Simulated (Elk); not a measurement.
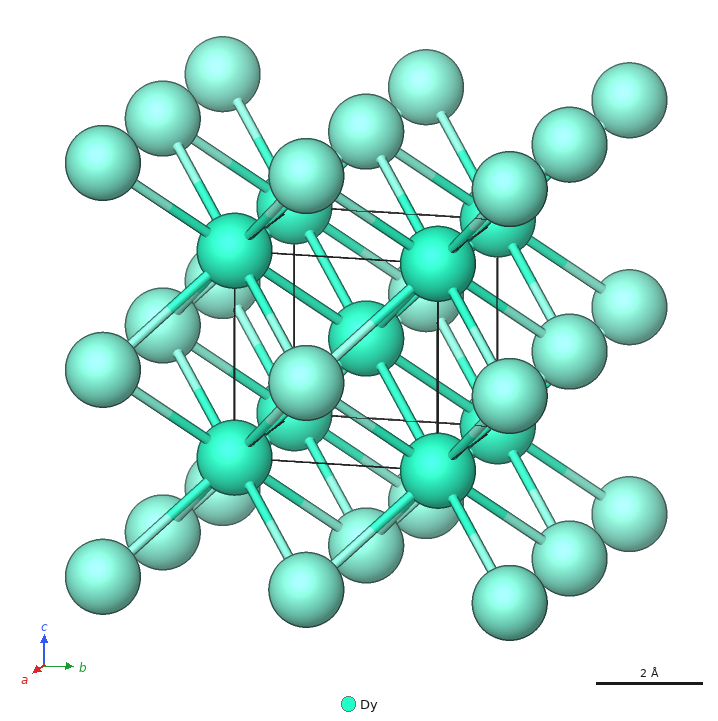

Structure drawing (ball-and-stick), viewed slightly off an axis. The parallelepiped is the conventional unit cell. Bonded atoms from the next cells complete the picture, in fainter colours.

Counted as bonded: Dy–Dy up to 3.88 Å (cut-off distances).

What is the cell content?

2 (dysprosium), counting shared atoms by their share.

State the lattice type.

Body-centred cubic.

Give the space group.

Im-3m (No. 229), with Dy on 2a.

Identify the structure type.

Body-centred cubic (W type).

What are the neighbours of Dy?

Eight Dy in a cubic arrangement at about 3.5 Å.

Is the bonded network molecular, chain-like, layered or three-dimensional?

The bonds build a three-dimensional framework.

Its origin is a structure listed in the Materials Project. Earlier steps of the study may have refined or changed the cell and positions. It was the input of a calculation with Elk.

Time and hardware: the Elk run behind this took 61 s on one thread (processor not recorded).
